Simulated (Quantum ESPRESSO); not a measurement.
**Energy of I along an even scaling of the cell**

System: I (4 atoms in the cell).
Method: Kohn-Sham DFT of a periodic cell, PBE, SSSP 1.3 efficiency PBE, no spin polarisation (Quantum ESPRESSO 7.5).

The 7 runs differ only in the geometry, by an even scaling of the cell at fixed fractional positions. The structure derives from an entry of the Crystallography Open Database.

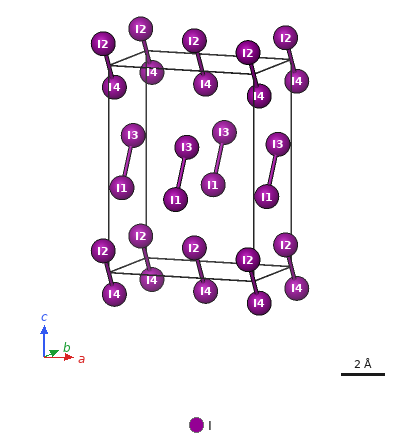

Figure 1. The structure of run 4 (ball-and-stick view of the cell 2 times as large as that of the calculation, set on its symmetry axes, seen slightly off an axis; atoms are numbered from 1 in the order of the input).

## The input of run 4
```
&CONTROL
  calculation = 'scf'
  prefix = 'pwscf'
  outdir = './tmp'
  pseudo_dir = './pseudo'
  tprnfor = .true.
  tstress = .true.
  disk_io = 'low'
/
&SYSTEM
  ibrav = 0
  nat = 4
  ntyp = 1
  ecutwfc = 55
  ecutrho = 440
  nbnd = 21
  occupations = 'smearing'
  smearing = 'fd'
  degauss = 0.00367493
/
&ELECTRONS
  conv_thr = 8d-10
  electron_maxstep = 120
  mixing_beta = 0.5
/
ATOMIC_SPECIES
I    126.9045 I.pbe-n-kjpaw_psl.0.2.UPF
CELL_PARAMETERS angstrom
   3.6350350000   -2.3950200000    0.0000000000
   3.6350350000    2.3950200000    0.0000000000
   0.0000000000    0.0000000000    9.7934400000
ATOMIC_POSITIONS crystal
I      0.6493000000    0.3507000000    0.3844000000
I      0.1493000000    0.8507000000    0.1156000000
I      0.3507000000    0.6493000000    0.6156000000
I      0.8507000000    0.1493000000    0.8844000000
K_POINTS automatic
7 7 3 0 0 0
```

## File pp_density.in of run 4
```
&INPUTPP
  prefix = 'pwscf'
  outdir = './tmp'
  filplot = 'density.dat'
  plot_num = 0
/
&PLOT
  nfile = 1
  filepp(1) = 'density.dat'
  iflag = 3
  output_format = 6
  fileout = 'density.cube'
/
```

## File pp_potential.in of run 4
```
&INPUTPP
  prefix = 'pwscf'
  outdir = './tmp'
  filplot = 'potential.dat'
  plot_num = 11
/
&PLOT
  nfile = 1
  filepp(1) = 'potential.dat'
  iflag = 3
  output_format = 6
  fileout = 'potential.cube'
/
```

Command:
```bash
OMP_NUM_THREADS=1 pw.x -in pw.in > pw.out
OMP_NUM_THREADS=1 pp.x -in pp_density.in > pp_density.out
OMP_NUM_THREADS=1 pp.x -in pp_potential.in > pp_potential.out
```

Run 6 has the same physical settings and fractional positions; its lattice vectors (Å) are:
```
   3.682870   -2.426537    0.000000
   3.682870    2.426537    0.000000
   0.000000    0.000000    9.922316
```

## Results, with one run withheld

```tsv
run	volume per atom (Å³)	free energy per atom, from the lowest run given (meV)	pressure (GPa)	gap on the mesh (eV)
1	40.073	61.70	3.87	1.42
2	40.926	43.03	3.11	1.39
3	41.778	28.23	2.42	1.35
4	42.631	16.87	1.81	1.31
5	43.483	8.60	1.26	1.26
6	44.336	?	?	?
7	45.189	0.00	0.34	1.18
```

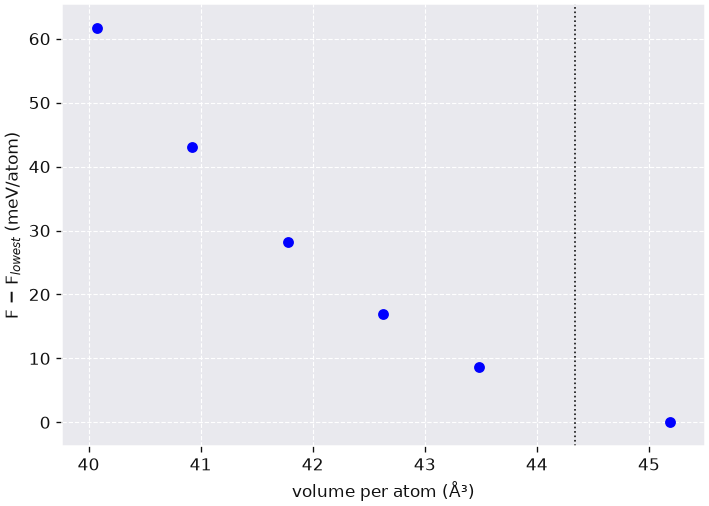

Figure 2. Free energy per atom of the runs given; the dotted line marks run 6.

What should run 6 give?

A cubic polynomial in V^(−2/3) (the Birch–Murnaghan form), fitted to the 6 runs given, misses them by under 0.01 meV per atom. With x = V^(−2/3) − 0.08238 Å⁻², it reads F = 20.986 + 9941 x + 1.161e+06 x² + 6.9357e+06 x³ (meV per atom). At run 6 it gives 3.07 meV per atom, and the run itself gives 3.07. The slope of the fit gives a pressure −dF/dV of 0.80 GPa there, and the run prints 0.78 GPa. The fit has no minimum inside this range. The gap on the mesh goes, without turning, from 1.42 eV in run 1 to 1.18 eV in run 7; run 6 has 1.22 eV. These are gaps of this functional on this mesh, which can miss the band edges; they aren't the measured gap.

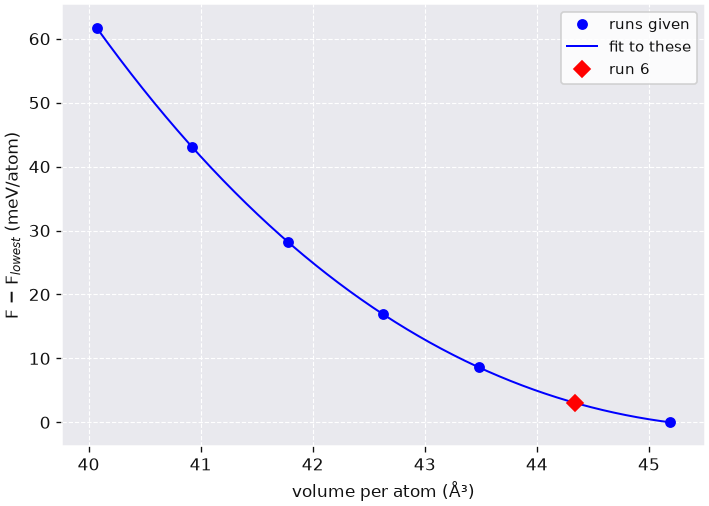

Figure 3. The fit and the withheld run.

## Some lines of the output (run 6)
```
[...]
     unit-cell volume          =    1196.7762 (a.u.)^3
     number of k points=    32  Fermi-Dirac smearing, width (Ry)=  0.0037
     total energy              =   -1515.63643919 Ry
     total energy              =   -1515.63702266 Ry
     total energy              =   -1515.63771417 Ry
     total energy              =   -1515.63773332 Ry
     total energy              =   -1515.63773504 Ry
     total energy              =   -1515.63773531 Ry
     total energy              =   -1515.63773533 Ry
     the Fermi energy is     3.0826 ev
!    total energy              =   -1515.63773533 Ry
     The total energy is F=E-TS. E is the sum of the following terms:
     Computing stress (Cartesian axis) and pressure
          total   stress  (Ry/bohr**3)                   (kbar)     P=        7.78
```

Notes on the run: negative rho.

Run times: 7 timed runs behind this (PBE single point; inputs of 4 atoms) took 2.1 to 2.2 min of wall time each (median 2.1 min), on one thread of Arm Neoverse N1. The hosts were shared, so the times are rough.
